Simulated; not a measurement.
## From Ir to Rh

System: Ir (P6₃/mmc, 2 atoms in the cell).
Method of the first run: DFT r2SCAN, scalar-relativistic, plane waves, PAW, no spin polarisation.
System of the second run: Rh (P6₃/mmc, 2 atoms in the cell).

On the first run: The structure was made by swapping elements on the sites of another compound; it need not be a known phase. On the second run: The structure derives from a Materials Project entry. Text and figures count atoms from 1; the logs count them from 0 in places.

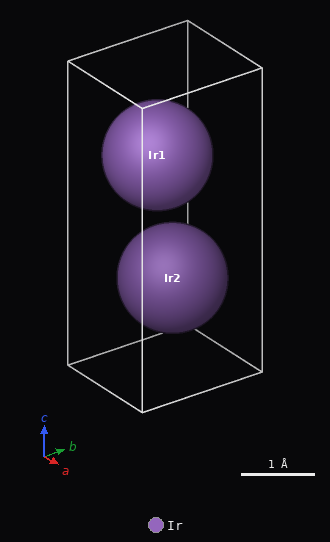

**Figure 1.** The structure (spheres-only view of the cell of the calculation, seen slightly off an axis; atoms are numbered from 1 in the order of the input). An atom can appear more than once, as a periodic image.

## The input, the first run
```yaml
crystal:
  lattice:
    - [2.6906838245, 0.0, 0.0]
    - [-1.3453419122, 2.3302005455, 0.0]
    - [0.0, 0.0, 4.3277730178]
  atoms:
    - { symbol: Ir, position: [0.6666666667, 0.3333333333, 0.75] }
    - { symbol: Ir, position: [0.3333333333, 0.6666666667, 0.25] }
basis:
  ecutwfc: 500
kpoints:
  mp_grid: { grid: [6, 6, 4] }
hamiltonian:
  xc: r2scan
scf:
  occupations: { method: gaussian, width: 0.1 }
output:
  forces: true
  stress: true
  eigenvalues: true
```

Command:
```bash
dft run input.yaml --threads 1 --pin off --max-ram 2560MiB --backend cpu --events-out ev --progress --plain --runs-dir out
```

Hardware: 1 thread of Intel Xeon @ 2.50GHz (Skylake/Cascade Lake), 189 GiB of memory available, shared host.

## Output, shortened to warnings, some set-up lines, iterations and results (the first run)
```
Basis set: ecut = 500 eV, 687 PW (Γ), exchange–correlation on 80×80×128 points (64 copies of the dense FFT grid, shifted against one another)
Symmetry: 24 space group operations
k-points: 21 of 144
Initial density: superposition of atomic densities (neutral atoms: chi_scale 0, normalization atom), corrected by the library's trained network
[...]
SCF iter   1: F=—  HF=-23897.100112 eV  |F-HF|=—  |Δ(HF+E_count)|=         —  Δρ=1.42e-2  dr2=1.56e-2  dr2_τ=7.50e-2  ethr=1.77e-3  ⟨swp⟩=5.2  Hψ=1854  notcnv=0
SCF iter   2: F=—  HF=-23897.164401 eV  |F-HF|=—  |Δ(HF+E_count)|=   6.43e-2  Δρ=7.06e-3  dr2=3.00e-3  dr2_τ=6.17e-4  ethr=4.59e-5  ⟨swp⟩=2.0  Hψ=871  notcnv=0  defer=4
SCF iter   3: F=—  HF=-23897.168884 eV  |F-HF|=—  |Δ(HF+E_count)|=   4.48e-3  Δρ=1.04e-3  dr2=7.32e-5  dr2_τ=2.68e-5  ethr=8.83e-6  ⟨swp⟩=2.0  Hψ=637  notcnv=0  defer=4
SCF iter   4: F=—  HF=-23897.169202 eV  |F-HF|=—  |Δ(HF+E_count)|=   3.19e-4  Δρ=2.71e-4  dr2=7.90e-6  dr2_τ=1.04e-6  ethr=2.15e-7  ⟨swp⟩=2.1  Hψ=744  notcnv=0  defer=4
SCF iter   5: F=—  HF=-23897.169243 eV  |F-HF|=—  |Δ(HF+E_count)|=   4.03e-5  Δρ=9.09e-5  dr2=2.05e-6  dr2_τ=4.02e-7  ethr=2.32e-8  ⟨swp⟩=2.0  Hψ=747  notcnv=0  defer=4
SCF iter   6: F=-23897.169244 eV  HF=-23897.169244 eV  |F-HF|=9.81e-8  |Δ(HF+E_count)|=   1.04e-6  Δρ=1.81e-5  dr2=4.11e-8  dr2_τ=3.76e-9  ethr=2.94e-10  ⟨swp⟩=4.6  Hψ=2043  …
SCF 1 converged in 6 iterations: F = -23897.169244 eV  dr2 = 4.11e-8
SCF converged after 6 iterations
Free energy (F): -23897.169244 eV
Harris-Foulkes:  -23897.169244 eV  (|F-HF|=9.81e-8)
Internal energy: -23897.160817 eV  (E = F + TS)
E sigma→0 (E₀):  -23897.165030 eV
Entropy (-TS):   -0.008427 eV (-4.213 meV/atom)
Fermi energy:    26.902584 eV
--- Per-component energies (eV) ---
  E_band       = -160.679144
  E_kinetic    = 1251.901264
  E_local      = -2037.145913  (includes V_loc(G=0)·N_el)
  E_nonlocal   = 148.179895
  E_hartree    = 792.253548
  E_xc         = -512.635798
  E_vxc        = -669.676062  (∫ρ·V_xc dr)
  E_paw        = -18499.916046  (= ΣΔE_a)
  E_vpaw       = -479.990995  (= ΣTr[D̂ρ^β])
  E_aug_tail   = -0.000034  (compensation charges beyond the density's cutoff)
  E_vtau       = 41.545151  (kinetic-family band-sum trace: ∫τ·v_τ [+ j·A + Jᵃ·Aᵃ] dr)
  E_ewald      = -5039.163946
  E_core_change = -0.633787  (= ΣΔE_core)
  E_smearing   = -0.008427  (= −TS)
  E_closure    = -0.000000  (closes the sum)
  Σ components = -23897.169244   (vs F -23897.169244, Δ=0.00e0)
--- Forces (eV/Å), atoms counted from 1 ---
  atom   1  Ir    -0.00000000    -0.00000000     0.00000000
  atom   2  Ir     0.00000000     0.00000000     0.00000000
  max |Σ_I F_I| component: 9.25e-18 eV/Å
--- Stress (GPa, compression-positive) ---
       22.081654      -0.000000       0.000000
       -0.000000      22.081654       0.000000
        0.000000       0.000000      19.352714
  P = ⅓ Tr σ = 21.1720 GPa (211.720 kbar)
```

For the second run the input was changed thus:
```diff
-    - [2.6906838245, 0.0, 0.0]
-    - [-1.3453419122, 2.3302005455, 0.0]
-    - [0.0, 0.0, 4.3277730178]
+    - [2.7309790422, 0.0, 0.0]
+    - [-1.3654895211, 2.3650972278, 0.0]
+    - [0.0, 0.0, 4.428489]
-    - { symbol: Ir, position: [0.6666666667, 0.3333333333, 0.75] }
-    - { symbol: Ir, position: [0.3333333333, 0.6666666667, 0.25] }
+    - { symbol: Rh, position: [0.66666667, 0.33333333, 0.75] }
+    - { symbol: Rh, position: [0.33333333, 0.66666667, 0.25] }
```

What does this change do to the results?

The total energies belong to different systems, so their difference says nothing on which is more stable or more accurate. The pressure goes from 21.17 to −9.60 GPa. The volume per atom goes from 13.57 to 14.30 Å³. The SCF takes 7 iterations against 6. The plane waves at Γ go from 687 to 713.

## Output, shortened to warnings, some set-up lines, iterations and results (the second run)
```
Basis set: ecut = 500 eV, 713 PW (Γ), exchange–correlation on 80×80×144 points (64 copies of the dense FFT grid, shifted against one another)
Symmetry: 24 space group operations
k-points: 21 of 144
Initial density: superposition of atomic densities (neutral atoms: chi_scale 0, normalization atom), corrected by the library's trained network
[...]
SCF iter   1: F=—  HF=-12830.376038 eV  |F-HF|=—  |Δ(HF+E_count)|=         —  Δρ=1.66e-2  dr2=1.78e-2  dr2_τ=1.11e-2  ethr=1.77e-3  ⟨swp⟩=4.9  Hψ=1782  notcnv=0
SCF iter   2: F=—  HF=-12830.395358 eV  |F-HF|=—  |Δ(HF+E_count)|=   1.93e-2  Δρ=9.37e-3  dr2=6.71e-3  dr2_τ=6.05e-4  ethr=5.24e-5  ⟨swp⟩=2.0  Hψ=840  notcnv=0  defer=1
SCF iter   3: F=—  HF=-12830.397295 eV  |F-HF|=—  |Δ(HF+E_count)|=   1.94e-3  Δρ=1.89e-3  dr2=8.04e-4  dr2_τ=1.08e-4  ethr=1.97e-5  ⟨swp⟩=2.0  Hψ=631  notcnv=0  defer=1
SCF iter   4: F=—  HF=-12830.397170 eV  |F-HF|=—  |Δ(HF+E_count)|=   1.25e-4  Δρ=6.28e-4  dr2=5.20e-5  dr2_τ=1.32e-5  ethr=2.37e-6  ⟨swp⟩=2.1  Hψ=708  notcnv=0  defer=1
SCF iter   5: F=—  HF=-12830.397202 eV  |F-HF|=—  |Δ(HF+E_count)|=   3.18e-5  Δρ=1.93e-4  dr2=3.15e-6  dr2_τ=3.84e-7  ethr=1.53e-7  ⟨swp⟩=2.5  Hψ=774  notcnv=0  defer=1
SCF iter   6: F=—  HF=-12830.397210 eV  |F-HF|=—  |Δ(HF+E_count)|=   8.50e-6  Δρ=3.37e-5  dr2=1.19e-7  dr2_τ=2.01e-8  ethr=9.27e-9  ⟨swp⟩=2.2  Hψ=718  notcnv=0  defer=1
SCF iter   7: F=-12830.397210 eV  HF=-12830.397210 eV  |F-HF|=4.37e-8  |Δ(HF+E_count)|=   2.36e-7  Δρ=7.50e-6  dr2=1.04e-8  dr2_τ=5.50e-10  ethr=2.94e-10  ⟨swp⟩=5.6  Hψ=1771  …
SCF 1 converged in 7 iterations: F = -12830.397210 eV  dr2 = 1.04e-8
SCF converged after 7 iterations
Free energy (F): -12830.397210 eV
Harris-Foulkes:  -12830.397210 eV  (|F-HF|=4.37e-8)
Internal energy: -12830.384580 eV  (E = F + TS)
E sigma→0 (E₀):  -12830.390895 eV
Entropy (-TS):   -0.012630 eV (-6.315 meV/atom)
Fermi energy:    21.075265 eV
--- Per-component energies (eV) ---
  E_band       = -237.153034
  E_kinetic    = 1143.763123
  E_local      = -3225.729595  (includes V_loc(G=0)·N_el)
  E_nonlocal   = 710.969276
  E_hartree    = 1133.714415
  E_xc         = -432.492088
  E_vxc        = -626.617911  (∫ρ·V_xc dr)
  E_paw        = -7208.372070  (= ΣΔE_a)
  E_vpaw       = -549.407171  (= ΣTr[D̂ρ^β])
  E_aug_tail   = 0.001376  (compensation charges beyond the density's cutoff)
  E_vtau       = 42.438208  (kinetic-family band-sum trace: ∫τ·v_τ [+ j·A + Jᵃ·Aᵃ] dr)
  E_ewald      = -4951.499097
  E_core_change = -0.739919  (= ΣΔE_core)
  E_smearing   = -0.012630  (= −TS)
  E_closure    = 0.000000  (closes the sum)
  Σ components = -12830.397210   (vs F -12830.397210, Δ=0.00e0)
--- Forces (eV/Å), atoms counted from 1 ---
  atom   1  Rh     0.00000000     0.00000000    -0.00000000
  atom   2  Rh     0.00000000    -0.00000000     0.00000000
  max |Σ_I F_I| component: 0.00e0 eV/Å
--- Stress (GPa, compression-positive) ---
       -7.700059       0.000000      -0.000000
        0.000000      -7.700059      -0.000000
       -0.000000      -0.000000     -13.394693
  P = ⅓ Tr σ = -9.5983 GPa (-95.983 kbar)
```

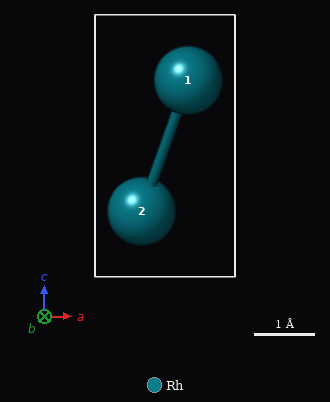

**Figure 2.** The input structure of the second run (ball-and-stick view of the cell of the calculation, along the b axis; atoms are numbered from 1 in the order of the input). An atom can appear more than once, as a periodic image.

## The two runs side by side

```csv
quantity,the first run,the second run
outcome,converged,converged
free energy per atom (eV),−11948.5846,−6415.1986
"energy per atom, smearing taken to zero (eV)",−11948.5825,−6415.1954
gap on the mesh (eV),0.00,0.00
pressure (GPa),21.17,−9.60
volume per atom (Å³),13.57,14.30
largest force (eV/Å),0.000,0.000
SCF iterations,6,7
irreducible k-points,21,21
plane waves at Γ,687,713
wall time (shared host),3.5 s,4 s
```

For the first run: Spin–orbit coupling is left out, which matters for Ir. The cell is under a pressure of 21 GPa at this level, so it is not at its volume of zero pressure. For the second run: The cell is under a tension of 9.6 GPa at this level, so it is not at its volume of zero pressure.
